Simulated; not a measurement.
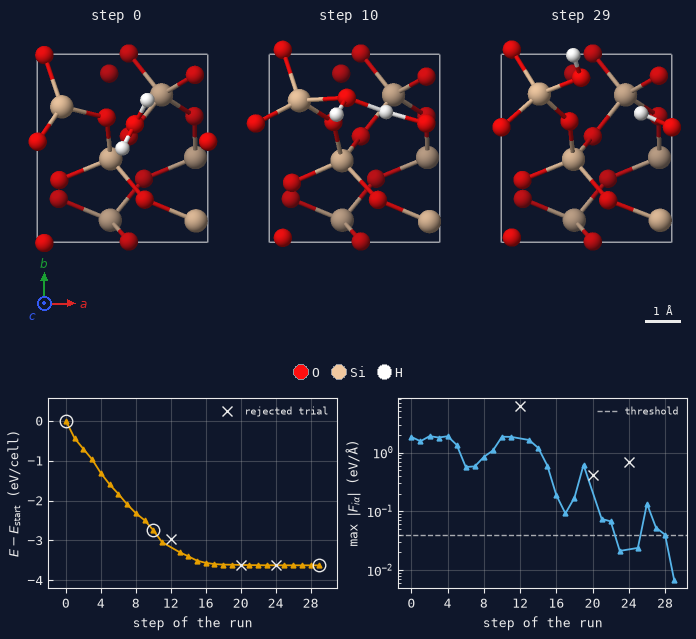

Frames of a constrained relaxation of a slab of composition Si₆H₂O₁₃ (cut from the P3_221 phase), marked on the history of the run. A ball-and-stick model of the cell of the calculation, outlined in the plane, without the vacuum (origin shifted), seen along the c axis.

Case: 1 H2O a cell, donor, over a bridge O-Si site. The slab is the (1 0 0) face of SiO2 with H2O on it. 9 atoms are held fixed.

Method: DFT PBE+D3(BJ), scalar-relativistic, plane waves, PAW. Settings: plane-wave cutoff 420 eV; k-point mesh 3 × 3 × 1; occupations gaussian; smearing width 0.05 eV; no spin polarisation; dipole correction; atoms relaxed in a fixed cell; force threshold 0.04 eV/Å; at most 100 steps.

What happens along the run?

The largest move is that of an H atom, 2.72 Å within the plane. Largest moves by element: H 2.72 Å, O 1.47 Å, Si 0.58 Å. The cell stays as it was. Some distances before and after: H–O 2.455 → 0.980 Å, H–O 0.990 → 2.021 Å, O–Si 2.659 → 1.653 Å, O–Si 1.522 → 1.633 Å. New near contacts form: H–O (2.46 → 0.98 Å), O–Si (2.66 → 1.65 Å). Near contacts open: H–O (0.99 → 2.02 Å). Among the angles between lasting bonds that change: Si–O–Si 126.4° → 150.8°, O–Si–O 127.2° → 108.1°, O–Si–O 125.6° → 112.8°. After 26 accepted moves (29 points after the start) the energy has fallen by 3.627 eV per cell of the calculation. Largest force component left free by the constraints: 1.8 eV/Å at the start, 0.0069 eV/Å at the end. The line search rejected the trial steps at points 12, 20, 24 of the run, counted from 0. The forces were under the threshold at step 23 (counted from 0), but the run went on from there. From step 0 to 10: an H atom moves most (1.21 Å), energy −2.745 eV per cell of the calculation. From step 10 to 29: an H atom moves most (1.73 Å), energy −0.882 eV per cell of the calculation.

```json
{"step": "0", "E − E(0), meV/atom": "0.00", "largest force component, eV/Å": "1.8461", "note": ""}
{"step": "1", "E − E(0), meV/atom": "-20.88", "largest force component, eV/Å": "1.5581", "note": ""}
{"step": "2", "E − E(0), meV/atom": "-33.57", "largest force component, eV/Å": "1.9029", "note": ""}
{"step": "3", "E − E(0), meV/atom": "-46.07", "largest force component, eV/Å": "1.8032", "note": ""}
{"step": "4", "E − E(0), meV/atom": "-62.48", "largest force component, eV/Å": "1.8931", "note": ""}
{"step": "5", "E − E(0), meV/atom": "-75.98", "largest force component, eV/Å": "1.3481", "note": ""}
{"step": "6", "E − E(0), meV/atom": "-87.31", "largest force component, eV/Å": "0.5678", "note": ""}
{"step": "7", "E − E(0), meV/atom": "-99.64", "largest force component, eV/Å": "0.5822", "note": ""}
{"step": "8", "E − E(0), meV/atom": "-110.39", "largest force component, eV/Å": "0.8443", "note": ""}
{"step": "9", "E − E(0), meV/atom": "-118.76", "largest force component, eV/Å": "1.0880", "note": ""}
{"step": "10", "E − E(0), meV/atom": "-130.70", "largest force component, eV/Å": "1.8600", "note": ""}
{"step": "11", "E − E(0), meV/atom": "-145.02", "largest force component, eV/Å": "1.8486", "note": ""}
{"step": "12", "E − E(0), meV/atom": "-140.98", "largest force component, eV/Å": "6.0933", "note": "rejected"}
{"step": "13", "E − E(0), meV/atom": "-156.96", "largest force component, eV/Å": "1.6350", "note": ""}
{"step": "14", "E − E(0), meV/atom": "-161.89", "largest force component, eV/Å": "1.1979", "note": ""}
{"step": "15", "E − E(0), meV/atom": "-167.09", "largest force component, eV/Å": "0.6022", "note": ""}
{"step": "16", "E − E(0), meV/atom": "-169.74", "largest force component, eV/Å": "0.1878", "note": ""}
{"step": "17", "E − E(0), meV/atom": "-171.19", "largest force component, eV/Å": "0.0923", "note": ""}
{"step": "18", "E − E(0), meV/atom": "-171.85", "largest force component, eV/Å": "0.1711", "note": ""}
{"step": "19", "E − E(0), meV/atom": "-171.97", "largest force component, eV/Å": "0.6164", "note": ""}
{"step": "20", "E − E(0), meV/atom": "-171.91", "largest force component, eV/Å": "0.4183", "note": "rejected"}
{"step": "21", "E − E(0), meV/atom": "-172.42", "largest force component, eV/Å": "0.0745", "note": ""}
{"step": "22", "E − E(0), meV/atom": "-172.53", "largest force component, eV/Å": "0.0676", "note": ""}
{"step": "23", "E − E(0), meV/atom": "-172.64", "largest force component, eV/Å": "0.0213", "note": ""}
{"step": "24", "E − E(0), meV/atom": "-172.22", "largest force component, eV/Å": "0.6916", "note": "rejected"}
{"step": "25", "E − E(0), meV/atom": "-172.66", "largest force component, eV/Å": "0.0239", "note": ""}
{"step": "26", "E − E(0), meV/atom": "-172.69", "largest force component, eV/Å": "0.1353", "note": ""}
{"step": "27", "E − E(0), meV/atom": "-172.70", "largest force component, eV/Å": "0.0528", "note": ""}
{"step": "28", "E − E(0), meV/atom": "-172.70", "largest force component, eV/Å": "0.0401", "note": ""}
{"step": "29", "E − E(0), meV/atom": "-172.72", "largest force component, eV/Å": "0.0069", "note": ""}
```

Limits of the set-up: the periodic images lie only 4.9 Å apart, so the values are limited by the cell's size.

Timing: the PBE+D3(BJ) relaxation behind this (21 atoms in its input) needed 8.6 min of wall time on 2 threads of Arm Neoverse V2, with a peak memory of 0.97 GiB. Launch command: `dft run input.yaml --threads 2 --pin off --max-ram 5120MiB --backend cpu --events-out ev --progress --plain --runs-dir out`. The host was shared, so the time is rough. The program was a development build.
